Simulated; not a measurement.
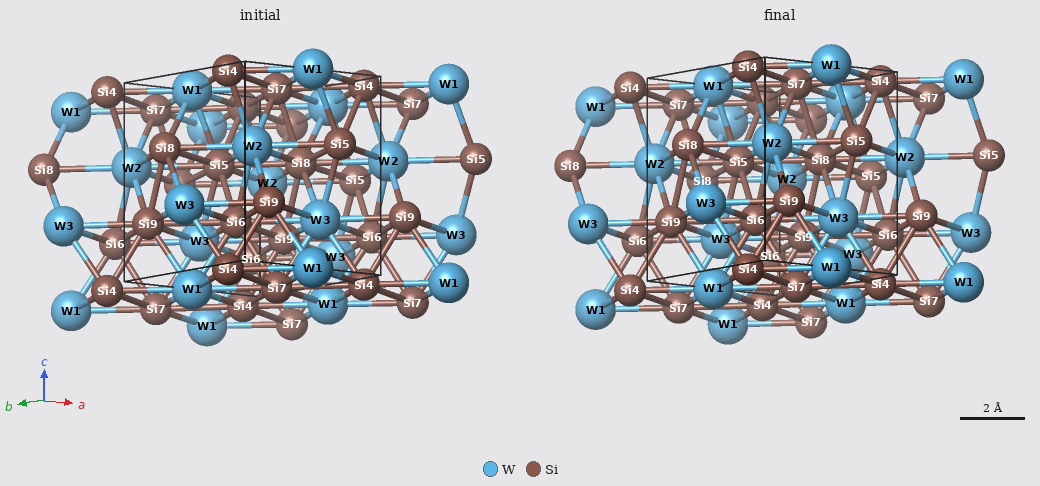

The structure of crystalline Si₂W (a generated structure, set up in P6_422) before (left) and after (right) a relaxation, at one scale.

Style: ball-and-stick. Shown: the cell of the calculation, repeated 2 × 2 × 1 with one cell outlined, from a free direction.

Case: Ta → W on all its sites, cell and atoms relaxed.

Computed with DFT PBEsol, scalar-relativistic, plane waves, PAW. Settings: plane-wave cutoff 420 eV; k-point mesh 12 × 12 × 6; occupations gaussian; smearing width 0.1 eV; no spin polarisation; cell and atoms relaxed; force threshold 0.01 eV/Å; at most 60 steps.

**Describe what moved and what it gained.**

After 3 accepted moves (4 points after the start) the energy has fallen by 28.9 meV per atom. The largest force component goes from 0.52 to 0.0044 eV/Å. Pressure: −5.68 GPa at the start and −0.04 GPa at the end. The SCF was repeated once at an unchanged geometry on a basis and grid sized afresh for the cell, which shifted the energy by 0.1 meV per atom at most. The largest moves relative to the cell, 0.036 Å, are those of Si4, Si5, Si6, Si7, Si8 and Si9. Si6 goes along [−2 −1 0]. W stays in place. The drawn cell changes as follows: a = b 4.696 → 4.577 Å (−2.5 %), c 6.466 → 6.601 Å (+2.1 %); the volume changes by −3.0 %. Near-neighbour distances that change, for instance: Si4–Si7 2.773 → 2.665 Å, W1–Si4 2.771 → 2.665 Å, W1–Si4 (another image) 2.682 → 2.631 Å, Si4–Si5 2.515 → 2.555 Å. The space group stays P6_422 (No. 181).

Time and hardware: the PBEsol cell relaxation behind this (9 atoms in its input) needed 2 min (wall time) on 2 threads of Arm Neoverse V1, with a peak memory of 0.59 GiB. Launch command: `dft run input.yaml --threads 2 --pin off --max-ram 5120MiB --backend cpu --events-out ev --progress --plain --runs-dir out`. The host was shared, and the program was a development build.
